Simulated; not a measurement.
AlCu3

Input file:

```
crystal:
  lattice:
    - [4.0628191545, 0.0, 0.0]
    - [0.0, 4.9758048111, 0.0]
    - [0.0, 0.0, 4.350106202]
  atoms:
    - { symbol: Al, position: [0.0, 0.0, 0.664023294] }
    - { symbol: Al, position: [0.5, 0.5, 0.335976706] }
    - { symbol: Cu, position: [0.0, 0.5, 0.6676438272] }
    - { symbol: Cu, position: [0.5, 0.0, 0.3323561728] }
    - { symbol: Cu, position: [0.0, 0.2509531574, 0.1637892541] }
    - { symbol: Cu, position: [0.0, 0.7490468426, 0.1637892541] }
    - { symbol: Cu, position: [0.5, 0.2490468426, 0.8362107459] }
    - { symbol: Cu, position: [0.5, 0.7509531574, 0.8362107459] }
basis:
  ecutwfc: 420
kpoints:
  mp_grid: { grid: [8, 8, 8] }
hamiltonian:
  xc: pbesol
scf:
  occupations: { method: gaussian, width: 0.1 }
output:
  forces: true
  stress: true
  eigenvalues: true
  write_density: true
  write_potential: true
  elf: true
  volumetric_format: npy
relax:
  adjacent_minimum: "off"
  f_tol: 0.008
  max_steps: 50
  cell: { stress_tol: 0.08, p_target: 15.0 }
```

Launched as:

```sh
dft run input.yaml --threads 2 --pin off --max-ram 5120MiB --backend cpu --events-out ev --progress --plain --runs-dir out
```

Below, planes, directions and counts refer to the conventional cell (a = 4.07 Å, b = 4.98 Å, c = 4.35 Å, α = 90.00°, β = 90.00°, γ = 90.00°).

The fields are those of the run's last geometry, not of the input's.

Space group Pmmn; a cell that goes back to a database of computed crystals (as listed there, or changed since), not necessarily the ambient phase; computed pressure about 15 GPa in this cell; computed without spin polarisation.

All numbers below come from DFT PBEsol, scalar-relativistic, plane waves, PAW.

What will maps of the valence pseudo-density and electron localisation function show?

Answer. Al–Cu (2.49 Å): ρ at the midpoint is about 0.33 e/Å³, with its minimum of 0.23 e/Å³ about 1.0 Å from Al; the ELF is about 0.40 at the midpoint.

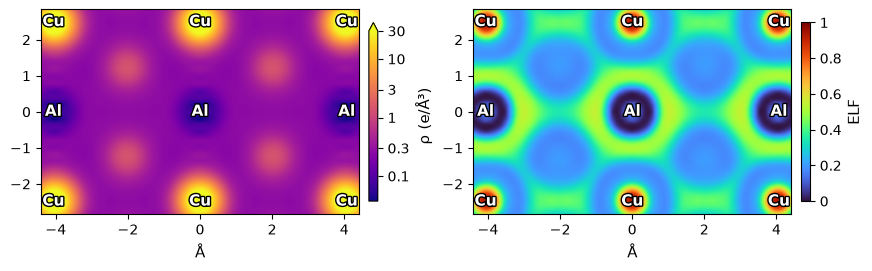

Computed valence pseudo-density and electron localisation function on the (001) plane of the conventional cell, in this order. Atoms just off the plane (Cu, 0.8 Å away) can leave unmarked features too.

Timing: the run behind this (8 atoms in its input) took 2 min of wall time on 2 threads of Arm Neoverse V2, with a peak memory of 0.8 GiB. The host was shared with other jobs. The program was a development build.
